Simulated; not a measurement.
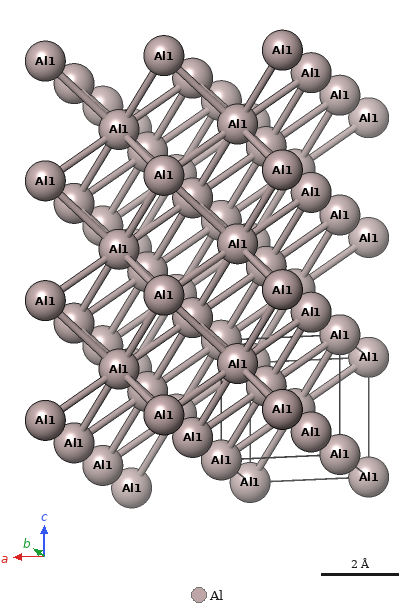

The starting point is a symmetric starting cell of Al. The picture is a ball-and-stick view of the conventional cell (2 times the calculation's cell), repeated 2 × 3 × 3 with one cell outlined, seen from a free direction. Lengths and directions refer to the drawn axes.

Level of theory: DFT PBE, scalar-relativistic, plane waves, PAW. Settings: plane-wave cutoff 420 eV; k-point mesh 18 × 18 × 18; occupations gaussian; smearing width 0.1 eV; no spin polarisation.

The variant: All lengths are scaled by −1.7 % (volume −5.0 %), the atoms keeping their fractional coordinates. No relaxation follows. The starting cell wasn't computed here and needn't be at equilibrium, so the pressure needn't be due to the change alone.

What is the effect?

Answer. The pressure is 8.6 GPa (not all of it need come from the change, since the unchanged cell can be under pressure at this level too). All forces vanish by symmetry. Among the bonded contacts that change: Al–Al 2.756 → 2.710 Å. The space group stays Im-3m (No. 229).

The changed structure in the same view:

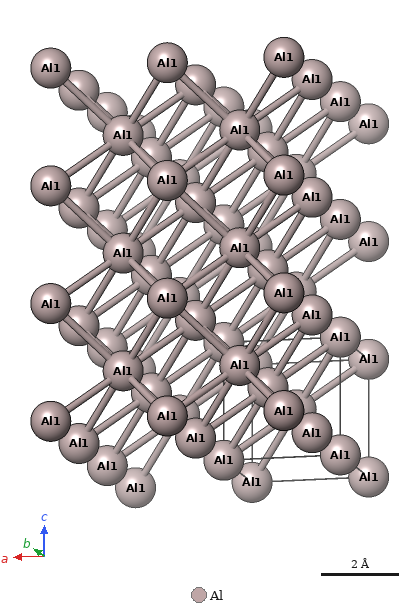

Run time: the PBE single point behind this took 2 s of wall time on one thread (processor not recorded). Command: `dft run input.yaml --threads 1 --pin off --max-ram 1331MiB --backend cpu --events-out ev --progress --plain --runs-dir out`. The program was a development build.
